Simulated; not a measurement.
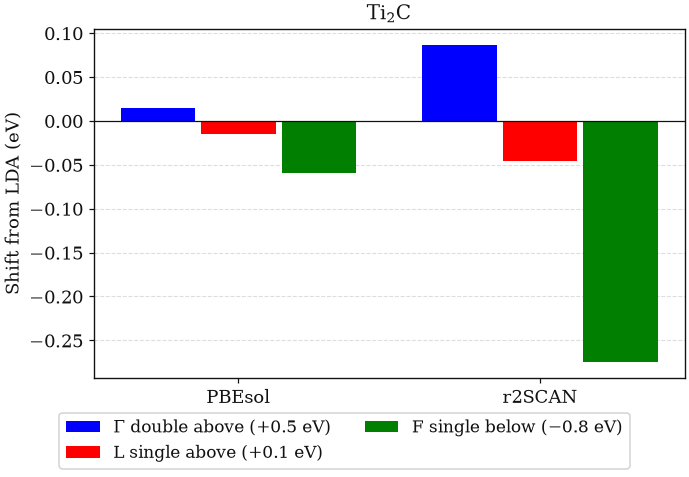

Levels near the Fermi level of Ti2C, space group R-3m, 3 atoms in the primitive cell (a = 3.081 Å, c = 14.441 Å (hexagonal axes)), a metal, by three methods on one cell, as shifts from LDA. Each level is counted from the Fermi level of its run and named by k point, degeneracy (spin aside) and side; the legend gives its LDA energy. In reduced coordinates of the cell that was run, L is (0.5, 0, 0) and F is (0.5, 0.5, 0). The cell is at −9 GPa in LDA.

**Which method departs most from LDA, and how?**

r2SCAN: it moves Γ double above by +0.09 eV, L single above by −0.05 eV and F single below by −0.28 eV. At these levels the other method stays within 0.06 eV of LDA.

```
method  Γ double above (eV)  L single above (eV)  F single below (eV)
   LDA                 0.46                 0.14                −0.82
PBEsol                 0.48                 0.12                −0.88
r2SCAN                 0.55                 0.09                −1.10
```

Settings. LDA: all-electron LAPW, 10×10×10 k mesh, Fermi-Dirac smearing of 0.05 eV. PBEsol: all-electron LAPW, 10×10×10 k mesh, Fermi-Dirac smearing of 0.05 eV. r2SCAN: all-electron LAPW, 10×10×10 k mesh, Fermi-Dirac smearing of 0.05 eV. No run carries moments or holds spin-orbit coupling.

The cell comes from a database of computed structures, and whether it is the stable form of this composition wasn't checked. The Fermi levels are those of this mesh and smearing.

Wall-clock times with 3 atoms in the input: PBEsol band structure, 24 s; LDA band structure, 25 s; r2SCAN band structure, 26 s. They ran on 2 threads of Arm Neoverse V1. Launch command: `dft run input.yaml --threads 2 --pin off --max-ram 8192MiB --backend cpu --events-out ev --progress --plain --runs-dir out`. This isn't a like-for-like benchmark. The hosts were shared, and the program was a development build.
